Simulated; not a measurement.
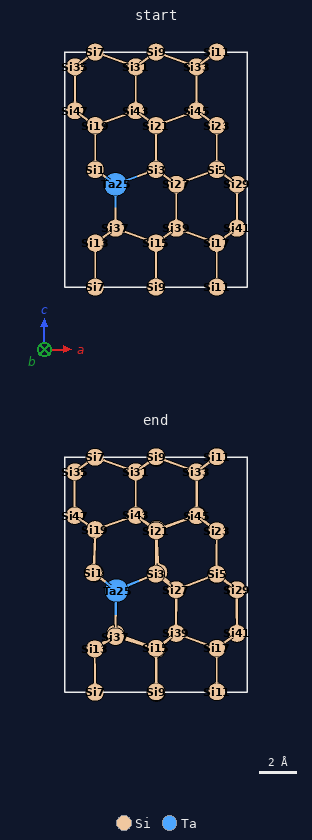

The structure of a defect cell of composition TaSi₄₇ (cell charge +1) before (top) and after (bottom) a relaxation, at one scale.

The picture is a ball-and-stick view of the cell of the calculation (origin shifted), seen along the b axis.

These are results of an electronic-structure code, DFT, PBE, plane-wave PAW, default files, scalar-relativistic, not measurements. Settings: plane-wave cutoff 420 eV; k-point mesh 2 × 3 × 2; occupations fermi dirac; smearing width 0.01 eV; no spin polarisation; atoms relaxed in a fixed cell; force threshold 0.03 eV/Å; at most 40 steps.

Question: What changed between the two?

Answer: After 3 accepted moves (4 points after the start) the energy has fallen by 0.868 eV per cell of the calculation. The largest force component goes from 2.3 to 0.016 eV/Å. The line search rejected the trial step at point 3 of the run, counted from 0. A Si atom moves most: 0.20 Å along [2 2 1]. By element the largest moves are Si 0.20 Å, Ta 0.10 Å. The cell doesn't change. Some distances before and after: Si–Ta 2.330 → 2.509 Å, Si–Ta 2.382 → 2.488 Å, Si–Si 2.384 → 2.335 Å, Si–Si 2.330 → 2.358 Å. Among the angles between lasting bonds that change: Ta–Si–Si 109.0° → 100.4°, Ta–Si–Si 109.0° → 100.9°, Si–Si–Si 109.0° → 102.0°. Cost: 11 min on 1 thread of Arm Neoverse V1, with other jobs on the host, peak memory 1.8 GiB.

Limits of the set-up: the periodic images lie only 7.6 Å apart, so the values are limited by the cell's size; the cell is charged, on a uniform background, and energies carry no finite-size correction.
